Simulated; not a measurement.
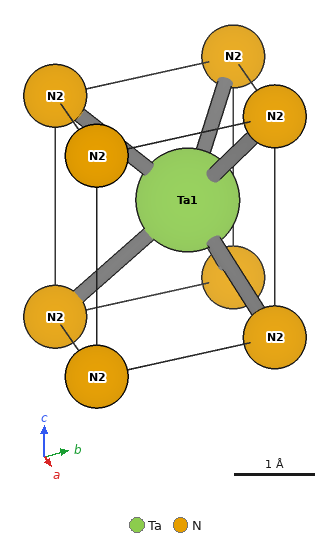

**Figure 1.** The input geometry (ball-and-stick view of the cell of the calculation, seen slightly off an axis; atoms are numbered from 1 in the order of the input). Near neighbours in the crystal (not all of them lie inside the picture): Ta has 6 N at 2.23 Å and 8 Ta at 2.88 to 2.94 Å; N has 6 Ta at 2.23 Å.

**Field-gradient calculation, with input and output: TaN**

System: TaN (2 atoms in the cell).
Method: DFT, PBE, plane waves, PAW, spin-polarised.

The structure derives from an entry of the Crystallography Open Database. Some settings of this run were made unusual or wrong on purpose. Figures and captions count atoms from 1; the log counts them from 0 in places.

## Input file
```yaml
crystal:
  lattice:
    - [2.9379988584, 0.0, 0.0]
    - [-1.4689994292, 2.5443816477, 0.0]
    - [0.0, 0.0, 2.883]
  atoms:
    - { symbol: Ta, position: [0.3333333333, 0.6666666667, 0.5], spin: 2.0 }
    - { symbol: "N", position: [0.0, 0.0, 0.0] }
magnetization:
  spin_polarized: true
  initial_magnetization: 1
kpoints:
  mp_grid: { grid: [18, 18, 16] }
scf:
  occupations: { method: fermi_dirac, width: 0.05 }
  max_iter: 50
hamiltonian:
  xc: pbe
  pseudopotentials: { kind: paw }
output:
  forces: true
  stress: true
  populations: true
  efg:
    quadrupole_moments_barn: { Ta: 3.17, "N": 0.02044 }
    contact_densities: true
```

Machine: 1 thread of Intel Xeon (Granite Rapids), 64 GiB of memory available, shared host.

Run as:
```bash
dft run input.yaml --threads 1 --pin off --max-ram 3072MiB --backend cpu --events-out ev --progress --plain --runs-dir out
```

## What the program printed
```
Ta: output.efg is read without spin–orbit coupling, which moves field gradients at and beside such atoms by some per cent and up to a factor of two; PAW files take it under magnetization.noncollinear and magnetization.spin_orbit
Engine: dft, x86_64-unknown-linux-gnu
Pseudopotentials: kind: paw
Pseudopotential: Ta, paw, valence charge 13, recommended cutoff 420 eV (normal), Ta.paw
Pseudopotential: N, paw, valence charge 5, recommended cutoff 420 eV (normal), N.paw
Functional definition: PBE
  parameter kappa = 0.804
  parameter beta = 0.06672455060314922
  exchange = pbe_x(kappa = kappa, mu = beta*pi^2/3)
  correlation = pbe_c(beta = beta)
Crystal: 2 atoms, lattice volume = 21.552 Å³
Basis set: ecut = 420 eV, 405 PW (Γ), exchange–correlation on 40×40×40 points (8 copies of the dense FFT grid, shifted against one another)
Bands: 15, of which v1, the nominal top of the filled ones, is band 9 counted from 1 (8 counted from 0)
Symmetry: 12 space group operations
Space group: P-6m2 (ITA 187), of the structure as read, at distance tolerance 2.8e-5 Å
Magnetic group: BNS 187.209 (UNI 1439), of the structure as read, at distance tolerance 2.8e-5 Å
k-points: 333 of 5184 (time reversal used)
Non-local potential: Ta, projectors of the file, l = 0: 3, l = 1: 2, l = 2: 2, l = 3: 1
Non-local potential: N, projectors of the file, l = 0: 2, l = 1: 2, l = 2: 1
PAW form: soft (Blöchl's): semilocal exchange-correlation on the pseudo side does not see the compensation charge
PAW one-centre angular grid: Ta, 590 points (default); XC on 64 Gauss nodes
PAW one-centre angular grid: N, 110 points (default); XC on 64 Gauss nodes
Initial density: superposition of atomic densities (chi_scale 0.1, normalization cell, long waves kept (reshape's long-wave potential 0.00 eV rms))
Starting moments: Σ|m| = 3 μB on 2 of 2 sites
Initial wavefunctions: pseudopotential atomic-orbital guess
Functional: x = pbe(κ = 0.804, μ = 0.2195149727645171), c = pbe(β = 0.06672455060314922)
SCF iter   1: F=—  HF=-10316.289795 eV  |F-HF|=—  |Δ(HF+E_count)|=         —  Δρ=8.76e-2 (↑5.53e-2 ↓8.76e-2)  dr2=7.01e-1  dr2_m=8.63e-1  M=0.017 μB ∫|m|=0.192 μB  β_m=0.30  ethr=3.10e-3  ⟨swp⟩=6.0  Hψ=50754  notcnv=0
Mixer restart at iter 1: flushing history
preconditioner: auto → none  [metal: Δε(μ)=0.025 eV  Ē_g=13.196 eV  σ=0.050 eV  W_gap=0.13  n_scr=8 (ndim 8)  ℏωp=25.3 eV  f_vac=0.000  D(μ)=0.12/eV (n_scr^D=0)  sad-step TF]
SCF iter   2: F=—  HF=-10316.829868 eV  |F-HF|=—  |Δ(HF+E_count)|=   5.40e-1  Δρ=5.68e-2 (↑4.40e-2 ↓5.68e-2)  dr2=2.31e-1  dr2_m=4.37e-1  M=0.013 μB ∫|m|=0.157 μB  β_m=0.60  ethr=3.10e-3  ⟨swp⟩=1.5  Hψ=16706  notcnv=0  defer=454
SCF iter   3: F=—  HF=-10318.375210 eV  |F-HF|=—  |Δ(HF+E_count)|=    1.55e0  Δρ=9.91e-3 (↑9.91e-3 ↓8.96e-3)  dr2=8.59e-3  dr2_m=1.32e-2  M=0.002 μB ∫|m|=0.045 μB  β_m=0.68  ethr=1.28e-3  ⟨swp⟩=2.6  Hψ=17443  notcnv=0  defer=929
SCF iter   4: F=—  HF=-10318.517802 eV  |F-HF|=—  |Δ(HF+E_count)|=   1.43e-1  Δρ=2.24e-3 (↑2.24e-3 ↓1.66e-3)  dr2=2.24e-3  dr2_m=3.05e-4  M=0.000 μB ∫|m|=0.009 μB  β_m=0.84  ethr=4.77e-5  ⟨swp⟩=2.1  Hψ=21793  notcnv=0  defer=937
SCF iter   5: F=—  HF=-10318.525324 eV  |F-HF|=—  |Δ(HF+E_count)|=   7.52e-3  Δρ=2.57e-4 (↑2.50e-4 ↓2.57e-4)  dr2=4.66e-5  dr2_m=1.07e-6  M=-0.000 μB ∫|m|=0.000 μB  β_m=0.80  ethr=1.25e-5  ⟨swp⟩=2.2  Hψ=17752  notcnv=0  defer=936
SCF iter   6: F=—  HF=-10318.525342 eV  |F-HF|=—  |Δ(HF+E_count)|=   1.79e-5  Δρ=5.06e-5 (↑2.95e-5 ↓5.06e-5)  dr2=9.89e-7  dr2_m=8.21e-8  M=-0.000 μB ∫|m|=0.000 μB  β_m=0.81  ethr=2.59e-7  ⟨swp⟩=2.0  Hψ=14966  notcnv=0  defer=935
SCF iter   7: F=—  HF=-10318.525345 eV  |F-HF|=—  |Δ(HF+E_count)|=   3.06e-6  Δρ=1.45e-5 (↑7.62e-6 ↓1.45e-5)  dr2=5.95e-8  dr2_m=1.53e-8  M=-0.000 μB ∫|m|=0.000 μB  β_m=0.89  ethr=5.49e-9  ⟨swp⟩=2.0  Hψ=13514  notcnv=0  defer=935
SCF iter   8: F=—  HF=-10318.525345 eV  |F-HF|=—  |Δ(HF+E_count)|=   1.32e-7  Δρ=3.32e-6 (↑1.99e-6 ↓3.32e-6)  dr2=1.12e-9  dr2_m=1.26e-9  M=-0.000 μB ∫|m|=0.000 μB  β_m=0.94  ethr=3.31e-10  ⟨swp⟩=2.1  Hψ=13336  notcnv=0  defer=935
SCF iter   9: F=—  HF=-10318.525345 eV  |F-HF|=—  |Δ(HF+E_count)|=   3.22e-9  Δρ=4.10e-7 (↑2.42e-7 ↓4.10e-7)  dr2=1.03e-10  dr2_m=3.11e-12  M=-0.000 μB ∫|m|=0.000 μB  β_m=0.92  ethr=6.25e-12  ⟨swp⟩=2.2  Hψ=14999  notcnv=0  defer=935
SCF iter  10: F=-10318.525345 eV  HF=-10318.525345 eV  |F-HF|=3.82e-11  |Δ(HF+E_count)|=  3.46e-11  Δρ=2.06e-7 (↑2.06e-7 ↓1.81e-7)  dr2=3.63e-11  dr2_m=1.06e-13  M=0.000 μB ∫|m|=0.000 μB  ethr=1.00e-12  ⟨swp⟩=5.9  Hψ=36743  notcnv=0
SCF 1 converged in 10 iterations: F = -10318.525345 eV  dr2 = 3.63e-11
  greatest PAW one-centre occupation: 0.999 electrons in one spin orbital (limit 2), on the Ta atom at site 0 (counted from 0), in its partial waves of l = 0
```

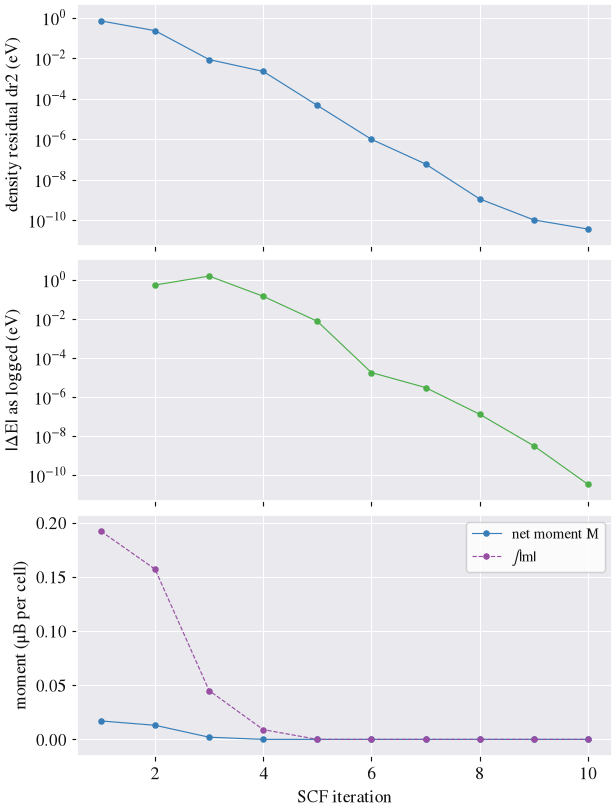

**Figure 2.** Convergence of the self-consistent field: density residual dr2, size of the energy change and magnetic moment against the SCF iteration. The residual falls at every step. The net moment stays at 0.0 μB per cell, and ∫|m| falls to zero.

```
WARN: the starting moments were not kept: the SCF closed with an absolute magnetisation of 2.9e-7 μB, where they sum to 3 μB in size (2 sites). That is at most 0.1 of that sum. Measured as dr2_m measures the in/out step, that magnetisation stands 2.0e-14 eV from none, at or under the dr2_threshold of 1.0e-7 eV: it is no larger than a step whose dr2_m would equal this threshold. The system may hold no moment; this SCF shows only that its start led to no more than that. To try another start: raise the starting moments (crystal.atoms[].spin, magnetization.per_species, magnetization.initial_magnetization, or on a non-collinear deck that types none of these the spinor_matrix: blocks that start its atoms; where the total moment is fixed, keep their sum and leave initial_magnetization as it is; typed ones take the place of any that the run laid by itself, positive ones on a crystal's lanthanoids without a Hubbard term where scf.initial_density.shell_occupations: [] is typed) or, if the notice of its spin-set hold's release reads "site moments contracting" or "site moments show no strong build", lengthen the hold (scf.mixing.spin_hold: { on: { confirm: 4 } }). Each may lead to a state that holds a moment. A second SCF, from the converged charge density, with the starting moments and any scf.initial_density.shell_occupations laid on it anew, would have followed, and was not run: the deck does not ask for one (magnetization.retry_lost_moments is false, the default). To let it run, set magnetization.retry_lost_moments: true and run the deck again, where that key's refused combinations let it; where memory then withholds it, that run's warning says so.
SCF converged after 10 iterations
Magnetization: 0.0000 μB (9.0000 up, 9.0000 down)
Absolute magnetization: 0.0000 μB (∫|ρ↑−ρ↓|, with the PAW one-centre terms)
Spin contamination: 0.0000 ħ² per cell (⟨S²⟩ above its minimum at these occupations)
Per-site moments (μB) at R_I (Å): [(6.997229401596608e-8, 0.918236613984551), (-9.950861130133386e-8, 0.918236613984551)]
Free energy (F): -10318.525345 eV
Harris-Foulkes:  -10318.525345 eV  (|F-HF|=3.82e-11)
Internal energy: -10318.524871 eV  (E = F + TS)
E sigma→0 (E₀):  -10318.525108 eV
Entropy (-TS):   -0.000474 eV (-0.237 meV/atom)
Fermi energy:    20.234183 eV
--- Per-component energies (eV) ---
  E_band       = -52.009677
  E_kinetic    = 499.832583
  E_local      = -603.131726  (includes V_loc(G=0)·N_el)
  E_nonlocal   = 59.778223
  E_hartree    = 203.437256
  E_xc         = -280.131114
  E_vxc        = -282.611101  (∫ρ·V_xc dr)
  E_paw        = -8524.286719  (= ΣΔE_a)
  E_vpaw       = -132.752356  (= ΣTr[D̂ρ^β])
  E_aug_tail   = 0.000201  (compensation charges beyond the density's cutoff)
  E_ewald      = -1674.023574
  E_smearing   = -0.000474  (= −TS)
  E_closure    = 0.000000  (closes the sum)
  Σ components = -10318.525345   (vs F -10318.525345, Δ=0.00e0)
--- Forces (eV/Å), atoms counted from 1 ---
  atom   1  Ta     0.00000000     0.00000000     0.00000000
  atom   2  N      0.00000000     0.00000000     0.00000000
  max |Σ_I F_I| component: 2.59e-16 eV/Å
--- Stress (GPa, compression-positive) ---
        4.300597       0.000000       0.000000
        0.000000       4.300597       0.000000
        0.000000       0.000000       5.462207
  P = ⅓ Tr σ = 4.6878 GPa (46.878 kbar)
--- PAW observables at the nuclei: V_zz in 10²¹ V/m², potentials from the cell's mean, atoms counted from 1 ---
  atom   1  Ta V_zz =    +5.217370   η = 0.0000   by run symmetry: allowed   C_q = +399.9127 MHz
            electrostatic potential = -14501.132851 V   contact ρ = 8154446.481432 e/Å³   contact ρ_s (e/Å³): all electrons +0.000002, valence +0.000001
  atom   2  N  V_zz =    +0.099294   η = 0.0000   by run symmetry: allowed   C_q = +0.0491 MHz
            electrostatic potential = -529.447950 V   contact ρ = 1414.064355 e/Å³   contact ρ_s (e/Å³): all electrons -0.000000, valence -0.000000
--- Band table (eV; the first three rows and the last of 666) ---
  k-point 0 ↑: bands = ["-48.2012", "-14.5474", "-14.2875", "-14.2875", "2.4822", "15.6723", "15.6723", "16.0416", "17.3050", "22.4412", "23.8201", "23.8201", "24.2612", "24.2612", "33.1886"]
  k-point 1 ↑: bands = ["-48.1993", "-14.5854", "-14.2845", "-14.2845", "2.5630", "15.7047", "15.7047", "15.7097", "17.5828", "22.5882", "23.2216", "23.2216", "24.7172", "24.7172", "33.3574"]
  k-point 2 ↑: bands = ["-48.1938", "-14.6924", "-14.2758", "-14.2758", "2.7972", "15.0017", "15.7977", "15.7977", "18.1788", "22.4229", "22.4229", "22.9856", "25.0843", "25.0843", "33.8233"]
  k-point 332 ↓: bands = ["-48.0669", "-15.1756", "-14.9025", "-14.8340", "4.5029", "12.0279", "13.6827", "16.3362", "19.8727", "24.7038", "25.2893", "26.9571", "27.8007", "29.5950", "31.8839"]
--- Löwdin populations: 2 sites ---
  site symbol       q [e]    m [muB]
     0     Ta     12.2279     0.0000
     1      N      5.6845    -0.0000
  spilling = 0.004869 (of n_electrons = 18.000000)
```

## File populations.tsv
```
# site	symbol	l	j	q_up	q_dn
# orbitals = lowdin
# n_electrons = 18.000000
# spilling = 0.004869
0	Ta	0_5S	-	0.974098	0.974098
0	Ta	0_6S	-	0.270715	0.270715
0	Ta	1_5P	-	2.991821	2.991821
0	Ta	2_5D	-	1.877304	1.877304
1	N	0_2S	-	0.742124	0.742124
1	N	1_2P	-	2.100118	2.100118
```

## Outcome

```json
{"quantity": "outcome", "value": "converged"}
{"quantity": "space group (tolerance 0.01 Å)", "value": "P-6m2 (187)"}
{"quantity": "electrons treated", "value": "18"}
{"quantity": "free energy", "value": "−10318.5253 eV"}
{"quantity": "Fermi energy", "value": "20.234 eV"}
{"quantity": "net moment of the cell", "value": "0.00 μB"}
{"quantity": "integrated absolute moment", "value": "0.00 μB"}
{"quantity": "pressure", "value": "4.69 GPa"}
{"quantity": "field gradient V_zz (10²¹ V/m²)", "value": "Ta 5.22, N 0.0993"}
{"quantity": "largest force (length of the vector)", "value": "under 0.001 eV/Å"}
{"quantity": "wall time", "value": "26 s"}
{"quantity": "peak memory", "value": "0.59 GiB"}
```

## Notes

The input was spoiled on purpose: a spin that needn't suit the system (`magnetization`). It hardly changed the energy here: the run converged to that of the sound run within 1 meV per atom. Warnings of the run: the field gradients leave out spin–orbit coupling; starting moments were lost or changed.
